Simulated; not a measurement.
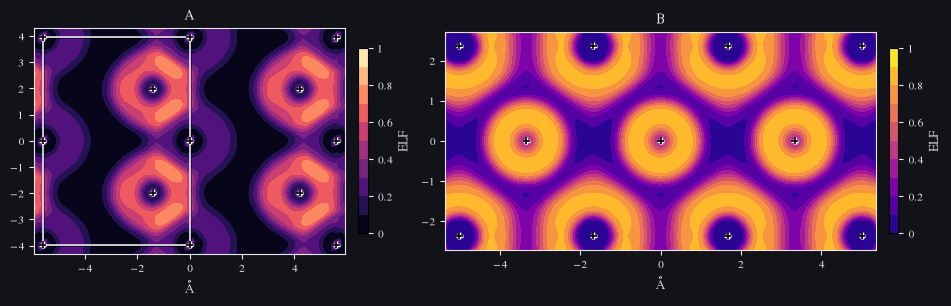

The electron localisation function of 2 systems, each on a plane through atoms (crosses mark nuclei in the plane).

Computed with DFT LDA, scalar-relativistic, plane waves, PAW.

System 1: YP, the (101̄) plane of the conventional cell. Space group Pm-3m; a generated structure, not necessarily the stable one; changed on purpose from its base cell (volume × 0.948 of the coarse rest volume); computed pressure about 5 GPa in this cell.

```
Y P
1.0
     3.34490    0.00000    0.00000
     0.00000    3.34490    0.00000
     0.00000    0.00000    3.34490
Y P
1 1
Direct
  0.00000 0.00000 0.00000
  0.50000 0.50000 0.50000
```

System 2: GaAs, the (110) plane of the conventional cell. Space group F-43m.

Question: Which map belongs to which system?

Answer: Panel A is system 2, GaAs: the plane holds Ga and As. Ga–As (2.43 Å): the ELF peaks at about 0.75 between the atoms: a shared electron pair. Panel B is system 1, YP: the plane holds Y and P. Y–P (2.90 Å): the ELF peaks at about 0.85 in the valence shell of P, 0.9 Å from its nucleus, and drops to about 0.15 between the two atoms.

Wall time of the runs with 2 atoms in the input: LDA single point, 2.7 s on one thread of Arm Neoverse V2; LDA cell relaxation, 36 s on one thread of Intel Xeon Platinum 8259CL (Skylake/Cascade Lake). The times give a sense of scale, and aren't a controlled comparison. The hosts were shared, so the times are rough. The program was a development build.
